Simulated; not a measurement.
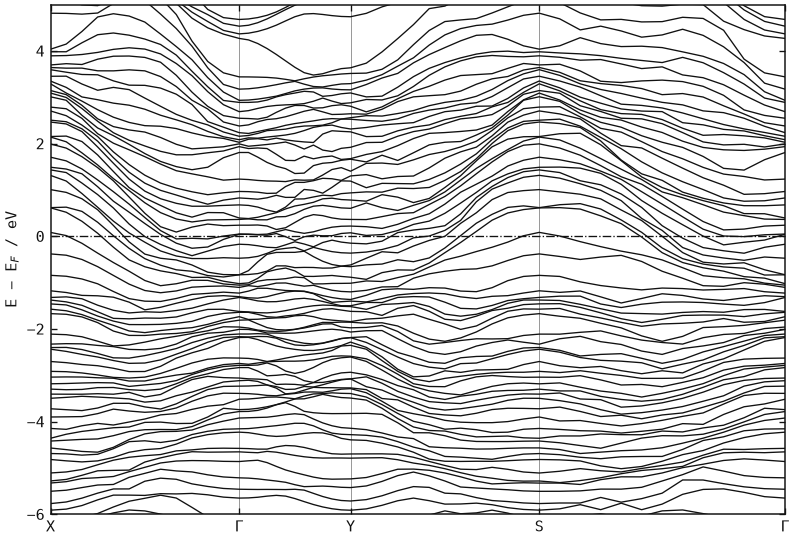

Band structure. Energies are counted from the Fermi level.

Q: Which of these calculations gave it?
A. a (001) slab cut from Re$_{3}$B (Cmcm), ended by Re above and ReB below, 16 atoms in the cell; PBEsol
B. LaSI (slab), 3 atoms in the cell, 1T type, in a field of 0.35 V/Å along the normal; PBE+D3(BJ)
C. LuIO (slab), 6 atoms in the cell, MOX type, in a field of 0.2 V/Å along the normal; PBE+D3(BJ)

A: A. A metal: bands cross the Fermi level along this path.

Method: DFT PBEsol, scalar-relativistic, plane waves, PAW, no spin polarisation, 13×8×1 k mesh, Gaussian smearing of 0.1 eV.

Spin-orbit coupling is left out, which matters for Re.

Cost: 3 timed runs behind this needed 4.4 s to 3.1 min of wall time each, on 2 to 4 threads of various AMD EPYC, Arm Neoverse and Intel Xeon processors. Shared hosts; development build.
